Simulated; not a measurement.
# Calculations on HfOs

Part 1: Relaxation

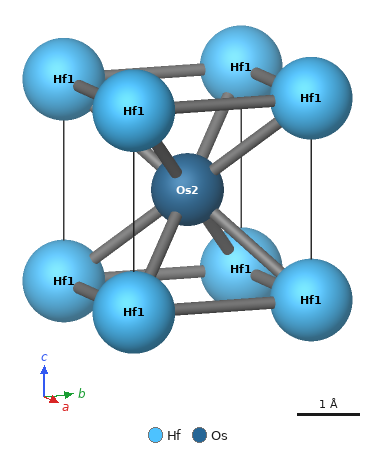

Starting structure of a crystal of HfOs (set up in P4/mmm). A ball-and-stick model of the cell of the calculation, seen slightly off an axis.

Case: biaxial strain in the a-b plane of -4.5 %; c and atoms relaxed.

Theory: DFT PBE, scalar-relativistic, plane waves, PAW.

Input file:
```yaml
crystal:
  lattice:
    - [3.1139095145, 0.0, 0.0]
    - [0.0, 3.1139095145, 0.0]
    - [0.0, 0.0, 3.3486754674]
  atoms:
    - { symbol: Hf, position: [0.0, 0.0, 0.0] }
    - { symbol: Os, position: [0.5, 0.5, 0.5] }
basis:
  ecutwfc: 420
kpoints:
  mp_grid: { grid: [14, 14, 14] }
hamiltonian:
  xc: pbe
scf:
  occupations: { method: gaussian, width: 0.1 }
output:
  forces: true
  stress: true
  eigenvalues: true
relax:
  adjacent_minimum: "off"
  f_tol: 0.008
  max_steps: 40
  cell: { stress_tol: 0.05, fix: [a, b, gamma] }
```

Q: What does the optimiser find from here?

A: The energy falls by 2.8 meV per atom in 2 accepted moves (4 points after the start). All forces vanish by symmetry, so only the cell relaxes. The pressure goes from 17.03 to 13.46 GPa. The line search rejected the trial step at point 1 of the run, counted from 0. The SCF was repeated once at an unchanged geometry on a basis and grid sized afresh for the cell, which shifted the energy by 0.1 meV per atom at most. No atom moves by more than 0.005 Å relative to the cell. Cell: a = b unchanged at 3.114 Å, c 3.349 → 3.393 Å (+1.3 %). Volume +1.3 %. Among the contacts that change: Hf1–Hf1 3.349 → 3.393 Å, Hf1–Os2 2.766 → 2.780 Å. The space group stays P4/mmm (No. 123).

Step by step:

```json
{"step": "0", "E − E(0), meV/atom": "0.00", "pressure, GPa": "17.03", "volume, Å³/atom": "16.235", "note": ""}
{"step": "1", "E − E(0), meV/atom": "4.24", "pressure, GPa": "8.21", "volume, Å³/atom": "16.793", "note": "rejected"}
{"step": "2", "E − E(0), meV/atom": "-2.65", "pressure, GPa": "13.24", "volume, Å³/atom": "16.464", "note": ""}
{"step": "3", "E − E(0), meV/atom": "-2.67", "pressure, GPa": "13.47", "volume, Å³/atom": "16.450", "note": ""}
{"step": "4", "E − E(0), meV/atom": "-2.79", "pressure, GPa": "13.46", "volume, Å³/atom": "16.450", "note": "same geometry, new basis"}
```

After the run, drawn alike:

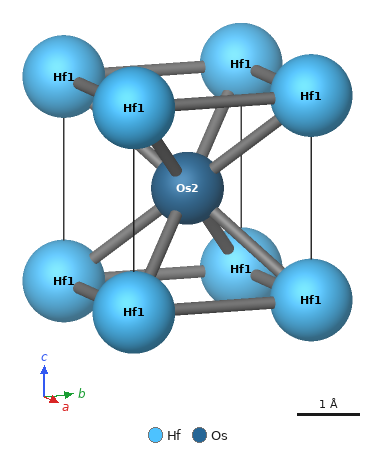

Part 2: Relaxation

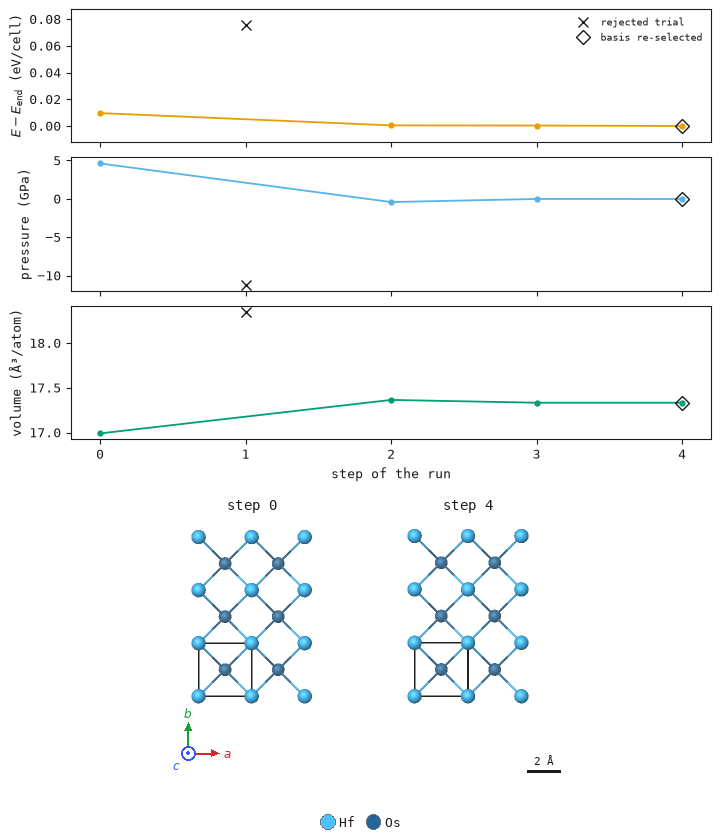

First and last geometry of a relaxation of crystalline HfOs (set up in Pm-3m), with the history of the run. Style: ball-and-stick. Shown: the cell of the calculation, repeated 2 × 3 × 1 with one cell outlined, along the c axis.

Computed with DFT PBE, scalar-relativistic, plane waves, PAW. Set-up: plane-wave cutoff 420 eV; k-point mesh 14 × 14 × 14; occupations gaussian; smearing width 0.1 eV; no spin polarisation; cell and atoms relaxed; force threshold 0.005 eV/Å; at most 80 steps.

Q: Did the run converge, and what did it change?

A: It converged. The atoms keep their places relative to the cell (all moves are under 0.005 Å). The drawn cell changes as follows: a = b = c 3.239 → 3.261 Å (+0.7 %); the volume changes by +2.0 %. Among the contacts that change: Hf–Hf 3.239 → 3.261 Å, Hf–Os 2.805 → 2.824 Å. The energy falls by 9.6 meV per cell of the calculation in 2 accepted moves (4 points after the start). All forces vanish by symmetry, so only the cell relaxes. Pressure: 4.61 GPa at the start and −0.02 GPa at the end. The line search rejected the trial step at point 1 of the run, counted from 0. At 1 point the geometry stayed and the basis and grid were re-selected for the new cell (energy shift of 0.3 meV per cell of the calculation at most each time).

Part 3: Series

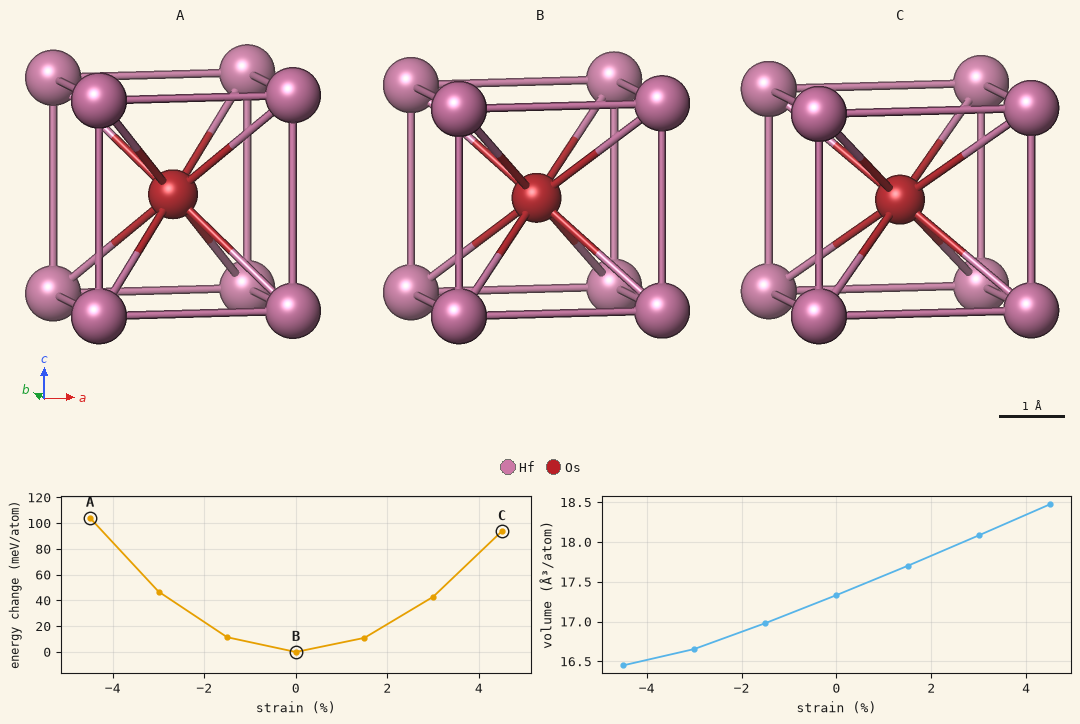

Members of a series of calculations on a crystal of HfOs (set up in Pm-3m), marked on the first curve. The picture is a ball-and-stick view of the cell of the calculation, seen slightly off an axis.

Theory: DFT PBE, scalar-relativistic, plane waves, PAW. Set-up: plane-wave cutoff 420 eV; k-point mesh 14 × 14 × 14; occupations gaussian; smearing width 0.1 eV; no spin polarisation.

Which kind of strain is it, and how does the structure respond?

Answer. Biaxial strain in the a–b plane, c and atoms relaxed. A (strain −4.5 %): energy change 104 meV/atom, volume 16.45 Å³ per atom. B (strain 0.0 %): energy change 0.0 meV/atom, volume 17.33 Å³ per atom. C (strain 4.5 %): energy change 93.7 meV/atom, volume 18.47 Å³ per atom. The rest compares A with C. Cell: a = b 3.114 → 3.407 Å (+9.4 %), c 3.393 → 3.182 Å (−6.2 %). Volume +12.3 %. Near-neighbour distances before and after: Hf–Hf 3.114 → 3.407 Å, Os–Os 3.114 → 3.407 Å, Hf–Hf 3.393 → 3.182 Å.

Wall times with 2 atoms in the input, where recorded: PBE single point, 5.6 s; PBE cell relaxation (7 runs), 67 to 91 s each. They ran on one thread of Intel Xeon at 2.5 GHz (Skylake/Cascade Lake), where recorded. Launch command of the longest: `dft run input.yaml --threads 1 --pin off --max-ram 2560MiB --backend cpu --events-out ev --progress --plain --runs-dir out`. This isn't a like-for-like benchmark. Some hosts were shared with other jobs. The program was a development build.
